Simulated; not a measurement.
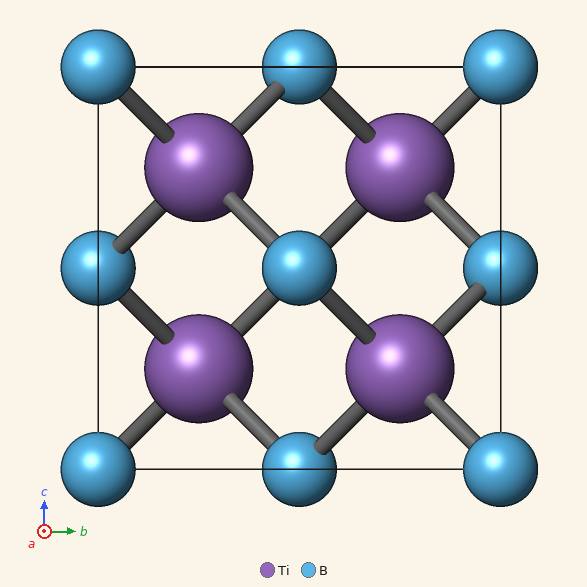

Ball-and-stick representation of a periodic structure, projected along the a axis. The edges of the conventional unit cell are marked.

Unit-cell dimensions: a = 4.69 Å, b = 4.69 Å, c = 4.69 Å, α = 90.00°, β = 90.00°, γ = 90.00°.

The composition is TiB.

### What are the crystal system and the lattice centring?

Face-centred cubic.

### To which atoms is each Ti bonded?

Each Ti has four B in a tetrahedral arrangement at about 2.0 Å. Some metal-metal contacts may not be counted.

### How do the bonded atoms link up through the crystal?

The bonds build a three-dimensional framework.

Provenance: a structure as deposited in the Crystallography Open Database. The cell was then strained or its atoms displaced on purpose. A calculation with the program used it as input.

Time and hardware: the LDA phonon run behind this needed 35 s of wall time on one thread of Arm Neoverse V1, with a peak memory of 0.62 GiB. The host was shared, so the time is rough. The program was a development build.
